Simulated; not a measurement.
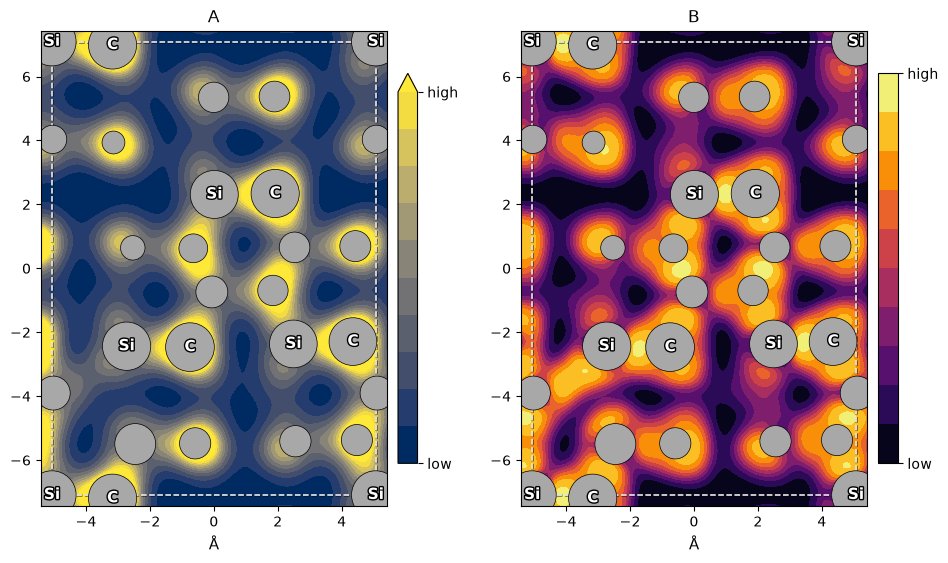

Si$_{28}$C$_{27}$ (cell with a defect): 2 fields on the (110) plane of the calculation cell, with unlabelled colour scales. Grey discs cover the atomic cores.

These are results of DFT PBE, scalar-relativistic, plane waves, PAW, not measurements.

**The panels show electron localisation function and valence pseudo-density in some order. Assign them.**

Panel A: valence pseudo-density. Panel B: electron localisation function. From the grid: Si–C (1.87 Å): ρ is about 0.91 e/Å³ halfway; the ELF peaks at about 0.95 between the atoms: a shared electron pair. Si–C (1.90 Å): ρ at the midpoint is about 0.87 e/Å³; the ELF peaks at about 0.95 between the atoms, as expected for a covalent bond.

Timing: a run of the PBE relaxation behind this (55 atoms in its input) needed 67 s on 8 threads of AMD EPYC 7R43 (Zen 3), with a peak memory of 4 GiB. The host was shared, so the time is rough. The program was a development build.
